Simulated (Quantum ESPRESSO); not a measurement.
**BaZn₂As₂: 7 runs along one coordinate**

System: BaZn₂As₂ (I4/mmm, 5 atoms in the cell).
Method: Kohn-Sham DFT of a periodic cell, LDA, GBRV 1.5 LDA, no spin polarisation (Quantum ESPRESSO 7.5).

The 7 runs differ only in the geometry, by an even scaling of the cell at fixed fractional positions. The structure derives from a Materials Project entry.

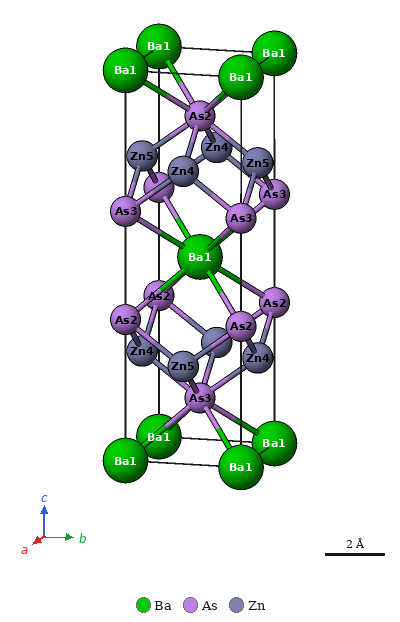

Figure 1. The structure of run 4 (ball-and-stick view of the cell 2 times as large as that of the calculation, set on its symmetry axes, seen slightly off an axis; atoms are numbered from 1 in the order of the input). An atom can appear more than once, as a periodic image.

### Input of run 4
```
&CONTROL
  calculation = 'scf'
  prefix = 'pwscf'
  outdir = './tmp'
  pseudo_dir = './pseudo'
  tstress = .true.
  disk_io = 'nowf'
/
&SYSTEM
  ibrav = 0
  nat = 5
  ntyp = 3
  ecutwfc = 56
  ecutrho = 448
  nbnd = 40
  occupations = 'smearing'
  smearing = 'fd'
  degauss = 0.00367493
/
&ELECTRONS
  conv_thr = 1d-09
  electron_maxstep = 120
  mixing_beta = 0.5
/
ATOMIC_SPECIES
Ba   137.3270 ba_lda_v1.uspp.F.UPF
As    74.9216 as_lda_v1.uspp.F.UPF
Zn    65.3800 zn_lda_v1.uspp.F.UPF
CELL_PARAMETERS angstrom
  -2.0537858606    2.0537858606    6.8109733398
   2.0537858606   -2.0537858606    6.8109733398
   2.0537858606    2.0537858606   -6.8109733398
ATOMIC_POSITIONS crystal
Ba     0.0000000000    0.0000000000    0.0000000000
As     0.3613891200    0.3613891200    0.0000000000
As     0.6386108800    0.6386108800    0.0000000000
Zn     0.2500000000    0.7500000000    0.5000000000
Zn     0.7500000000    0.2500000000    0.5000000000
K_POINTS automatic
6 6 6 0 0 0
```

Command:
```bash
OMP_NUM_THREADS=1 mpirun -n 2 pw.x -nk 2 -in pw.in > pw.out
```

Lattice vectors (Å) and fractional positions of run 4:
```
  -2.053786    2.053786    6.810973
   2.053786   -2.053786    6.810973
   2.053786    2.053786   -6.810973
Ba  0.000000  0.000000  0.000000
As  0.361389  0.361389  0.000000
As  0.638611  0.638611 -0.000000
Zn  0.250000  0.750000  0.500000
Zn  0.750000  0.250000  0.500000
```

Run 2 differs from it as follows:
```diff
-  -2.0537858606    2.0537858606    6.8109733398
-   2.0537858606   -2.0537858606    6.8109733398
-   2.0537858606    2.0537858606   -6.8109733398
+  -2.0260285950    2.0260285950    6.7189218754
+   2.0260285950   -2.0260285950    6.7189218754
+   2.0260285950    2.0260285950   -6.7189218754
```

### Results, with one run withheld

| run | volume per atom (Å³) | free energy per atom, from the lowest run given (meV) | pressure (GPa) |
| --- | --- | --- | --- |
| 1 | 21.604 | 0.00 | 0.51 |
| 2 | 22.064 | ? | ? |
| 3 | 22.523 | 4.61 | −2.20 |
| 4 | 22.983 | 12.34 | −3.33 |
| 5 | 23.443 | 23.16 | −4.35 |
| 6 | 23.902 | 36.73 | −5.25 |
| 7 | 24.362 | 52.73 | −6.05 |

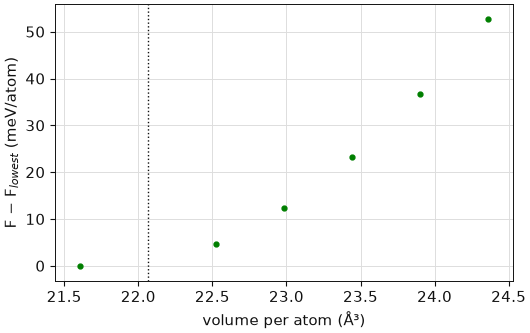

Figure 2. Free energy per atom of the runs given; the dotted line marks run 2.

What should run 2 give?

A cubic polynomial in V^(−2/3) (the Birch–Murnaghan form), fitted to the 6 runs given, misses them by at most 0.01 meV per atom. With x = V^(−2/3) − 0.12327 Å⁻², it reads F = 14.936 − 6205.3 x + 6.2224e+05 x² + 1.4627e+06 x³ (meV per atom). At run 2 it gives 0.35 meV per atom, and the run itself gives 0.36. The slope of the fit gives a pressure −dF/dV of −0.83 GPa there, and the run prints −0.90 GPa. The two needn't agree exactly: the fit is approximate, and the printed stress carries an error of its own. The fit has its minimum at 21.793 Å³ per atom, where V d²F/dV² gives 69.1 GPa. Cell shape and fractional positions are held, so this is the stiffness under even scaling; the relaxed bulk modulus wasn't computed.

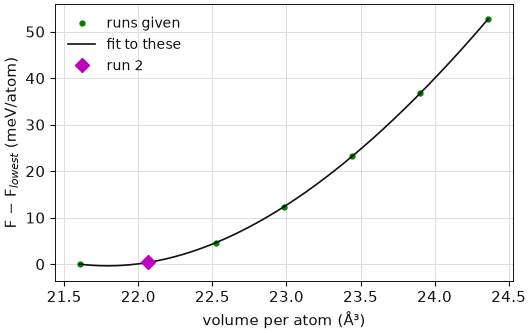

Figure 3. The fit and the withheld run.

### Some lines of the output (run 2)
```
[...]
     number of k points=    30  Fermi-Dirac smearing, width (Ry)=  0.0037
     total energy              =   -1072.52767035 Ry
     total energy              =   -1072.62474756 Ry
     total energy              =   -1072.68491524 Ry
     total energy              =   -1072.68633899 Ry
     total energy              =   -1072.68649491 Ry
     total energy              =   -1072.68651526 Ry
     total energy              =   -1072.68652023 Ry
     total energy              =   -1072.68652027 Ry
     the Fermi energy is     9.8062 ev
!    total energy              =   -1072.68652028 Ry
     The total energy is F=E-TS. E is the sum of the following terms:
     Computing stress (Cartesian axis) and pressure
          total   stress  (Ry/bohr**3)                   (kbar)     P=       -9.03
```

Notes on the run: negative rho. Points of doubt noted for this run: coarse mesh.

Timing: 7 timed runs behind this (LDA single point; inputs of 5 atoms) took 3.4 to 4.3 min of wall time each (median 4 min), on 2 MPI ranks of Intel Xeon Platinum 8259CL (Skylake/Cascade Lake). The hosts were shared, so the times are rough.
